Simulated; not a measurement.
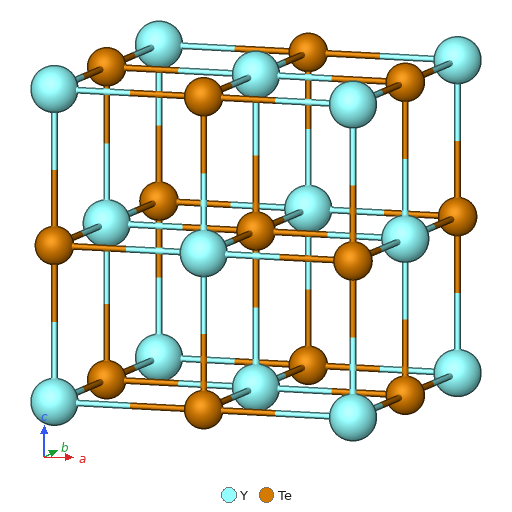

System: YTe, space group Fm-3m (No. 225). The picture shows the conventional cell.

Structure:
```
Y Te
1.0
     0.00000    3.03980    3.03980
     3.03980    0.00000    3.03980
     3.03980    3.03980    0.00000
Y Te
1 1
Direct
  0.00000 0.00000 0.00000
  0.50000 0.50000 0.50000
```

How it was computed, with an electronic-structure code: elements put in turn on all sites of one element of the given relaxed cell, each crystal relaxed again keeping its symmetry; energy over elements is per atom, over the elements' standard states; plane waves with PAW datasets, Γ-centred k mesh; energies extrapolated to zero smearing. Level: PBEsol, no spin polarisation.

wave cutoff 420 eV.

What does the calculation give for the formation energies of the crystals made by putting other elements on the sites of Te? The cases: S; Sb; Se.

The lowest is S, at −2.1463 eV/atom; the next, Se, is 0.2832 eV/atom higher.

```tsv
element in place of Te	formation energy (eV/atom)	volume per atom (Å³)
S	-2.1463	20.33
Sb	-1.2112	28.62
Se	-1.8631	23.04
```

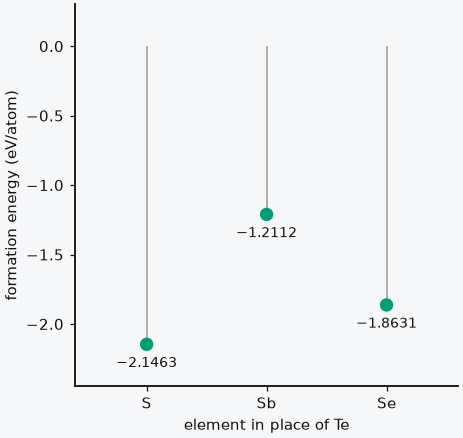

Keep in mind: no spin polarisation, a magnetic state may lie lower; odd electron count without spin.

Run times: 4 timed runs behind this (PBEsol cell relaxation; inputs of 2 atoms) took 2.7 to 17 s of wall time each, on one thread of various AMD EPYC and Arm Neoverse processors. Launch command: `dft run input.yaml --threads 1 --pin off --max-ram 2560MiB --backend cpu --events-out ev --progress --plain --runs-dir out`. The hosts were shared, so the times are rough. The program was a development build.
